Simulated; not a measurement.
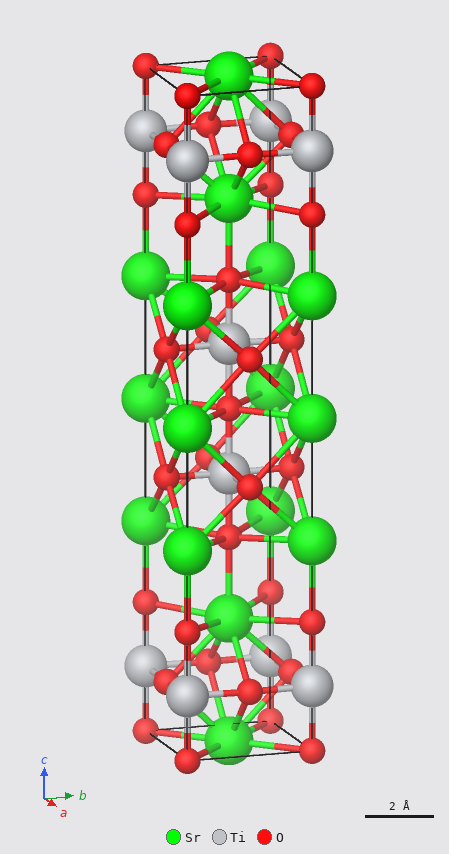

Structure drawing (ball-and-stick), viewed slightly off an axis. One conventional unit cell is outlined, and atoms on its boundary appear in each equivalent place.

Sr3Ti2O7, space group I4/mmm (No. 139), a = 3.902 Å, b = 3.902 Å, c = 20.343 Å, α = 90.00°, β = 90.00°, γ = 90.00°. Its origin is a structure listed in the Materials Project. Earlier steps of the study, as a rule a relaxation of our own, may have changed the cell and positions, so they can lie some per cent off the listed ones. It was the input of a calculation with the program.

This one geometry was computed with an electronic-structure code (DFT, plane waves, PAW) at five levels of theory: HSE06, PBE with spin-orbit coupling, PBE0, PBE and r2SCAN. It was relaxed beforehand with r2SCAN.

Which level gives the highest pressure at this volume, and what does that say about its equilibrium volume?

Highest: PBE with spin-orbit coupling (3.5 GPa) and PBE (3.5 GPa), which points to the largest equilibrium volume. Lowest, with the smallest volume: HSE06 (-1.4 GPa) and PBE0 (-1.5 GPa). Levels within 0.5 GPa of each other can't be told apart.

How does the band gap change with the level of theory?

PBE with spin-orbit coupling: a gap of 1.97 eV, indirect; PBE: a gap of 1.97 eV, indirect; r2SCAN: a gap of 2.35 eV, indirect; HSE06: a gap of 3.44 eV, indirect; PBE0: a gap of 4.18 eV, indirect.

Collect the results in a table.

| level | cutoff (eV) | k-mesh of the run's cell | gap (eV) | pressure (GPa) |
| --- | --- | --- | --- | --- |
| HSE06 | 420 | 6×6×6 | 3.44 | -1.4 |
| PBE with spin-orbit coupling | 420 | 10×10×10 | 1.97 | 3.5 |
| PBE0 | 420 | 6×6×6 | 4.18 | -1.5 |
| PBE | 420 | 10×10×10 | 1.97 | 3.5 |
| r2SCAN | 500 | 10×10×10 | 2.35 | 0.0 |

Gaps are taken on the k-mesh, the band path or extra points of each run.

Run times: 5 timed runs behind this (inputs of 12 atoms) took 8.6 s to 3.7 min of wall time each (median 25 s), on one NVIDIA H100 GPU, with 2 threads of AMD EPYC 7R13 (Zen 3). Of these: PBE band structure, 8.6 s; r2SCAN single point, 15 s; HSE06 single point, 3.5 min; PBE0 single point, 3.7 min. This isn't a like-for-like benchmark. The hosts were shared with other jobs. The program was a development build.
